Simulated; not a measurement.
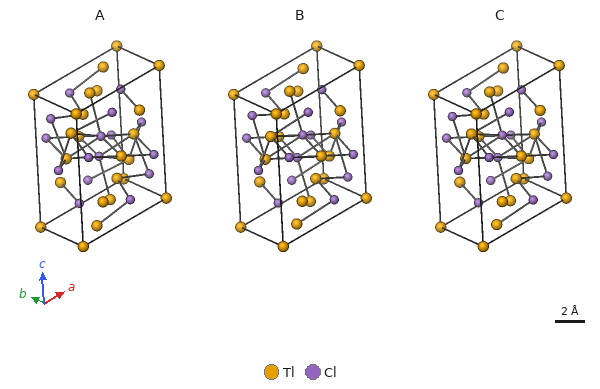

3 geometries from one relaxation of a defect cell of composition Tl12Cl11 (cell charge +1) (started half-way along a vacancy jump, in the symmetry of that start), in shuffled order. Style: ball-and-stick. Shown: the cell of the calculation, reduced to other axes, slightly off an axis. Lengths and directions refer to the drawn axes.

Method: DFT PBEsol, scalar-relativistic, plane waves, PAW. (plane-wave cutoff 420 eV; k-point mesh 4 × 4 × 4; occupations gaussian; smearing width 0.05 eV; no spin polarisation; atoms relaxed in a fixed cell; force threshold 0.02 eV/Å; at most 60 steps)

**Order the frames from highest to lowest energy.**

B, C, A. They are steps 0, 1, 4, at +0.860 eV per cell of the calculation, +0.142 eV per cell of the calculation relative to the last. The energy falls by 0.860 eV per cell of the calculation in 4 geometry steps. Largest force component: 0.98 eV/Å at the start, 0.0073 eV/Å at the end. The largest moves, 0.29 Å, are those of Cl atoms. Largest moves by element: Cl 0.29 Å, Tl 0.26 Å. The lattice vectors keep their values. Near-neighbour distances that change, for instance: Cl–Tl 2.665 → 2.914 Å, Cl–Tl 3.264 → 3.096 Å, Cl–Tl 3.264 → 3.122 Å, Cl–Tl 3.264 → 3.153 Å.

Limits of the set-up: the cell is charged, on a uniform background, and energies carry no finite-size correction.

Cost: the PBEsol relaxation behind this (23 atoms in its input) took 4.1 min (wall time) on 4 threads of AMD EPYC 7R13 (Zen 3), with a peak memory of 3.4 GiB. Launch command: `dft run input.yaml --threads 4 --pin off --max-ram 9216MiB --backend cpu --events-out ev --progress --plain --runs-dir out`. The host was shared with other jobs. The program was a development build.
